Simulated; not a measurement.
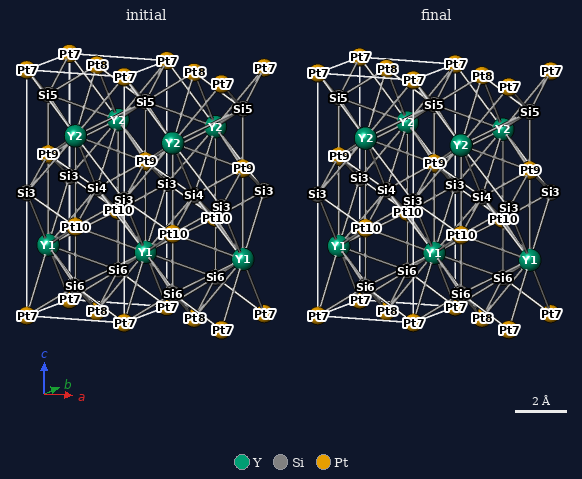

The structure of a crystal of YSi2Pt2 (set up in P4/nmm) before (left) and after (right) a relaxation, at one scale.

A ball-and-stick model of the cell of the calculation, repeated 2 × 1 × 1 with one cell outlined, seen slightly off an axis.

Case: relaxed again under DFT LDA, scalar-relativistic, plane waves, PAW.

These are results of DFT LDA, scalar-relativistic, plane waves, PAW, not measurements.

The input:
```yaml
crystal:
  lattice:
    - [4.2032874509, 0.0, 0.0]
    - [0.0, 4.2032874509, 0.0]
    - [0.0, 0.0, 9.8639237391]
  atoms:
    - { symbol: "Y", position: [0.0, 0.5, 0.2543645111] }
    - { symbol: "Y", position: [0.5, 0.0, 0.7456354889] }
    - { symbol: Si, position: [0.0, 0.0, 0.5] }
    - { symbol: Si, position: [0.5, 0.5, 0.5] }
    - { symbol: Si, position: [0.0, 0.5, 0.8663103444] }
    - { symbol: Si, position: [0.5, 0.0, 0.1336896556] }
    - { symbol: Pt, position: [0.0, 0.0, 0.0] }
    - { symbol: Pt, position: [0.5, 0.5, 0.0] }
    - { symbol: Pt, position: [0.0, 0.5, 0.6236725401] }
    - { symbol: Pt, position: [0.5, 0.0, 0.3763274599] }
basis:
  ecutwfc: 420
kpoints:
  mp_grid: { grid: [8, 8, 4] }
hamiltonian:
  xc: lda
scf:
  occupations: { method: gaussian, width: 0.1 }
output:
  forces: true
  stress: true
  eigenvalues: true
relax:
  adjacent_minimum: "off"
  f_tol: 0.005
  max_steps: 50
  cell: { stress_tol: 0.05 }
```

Run as
```bash
dft run input.yaml --threads 2 --pin off --max-ram 5120MiB --backend cpu --events-out ev --progress --plain --runs-dir out
```

> What changed between the two?

The largest moves relative to the cell, 0.006 Å, are those of Si5 and Si6. Si5 goes along −c. Largest moves by element: Si 0.006 Å, Pt 0.005 Å, Y 0.003 Å. The volume changes by −5.0 %, with a = b 4.203 → 4.125 Å (−1.9 %), c 9.864 → 9.731 Å (−1.4 %). Some distances before and after: Y1–Si6 3.202 → 3.141 Å, Y1–Pt10 3.206 → 3.148 Å, Y1–Pt7 3.273 → 3.220 Å, Y1–Si3 3.207 → 3.159 Å. The space group stays P4/nmm (No. 129). The energy falls by 23.1 meV per atom in 4 accepted moves (5 points after the start). The largest force component goes from 0.15 to 0.0039 eV/Å. The pressure goes from −8.18 to −0.01 GPa. The SCF was repeated once at an unchanged geometry on a basis and grid sized afresh for the cell, which shifted the energy by 0.2 meV per atom at most.

Run time: the LDA cell relaxation behind this (10 atoms in its input) took 2.2 min of wall time on 2 threads of Intel Xeon Platinum 8259CL (Skylake/Cascade Lake). The host was shared with other jobs. The program was a development build.
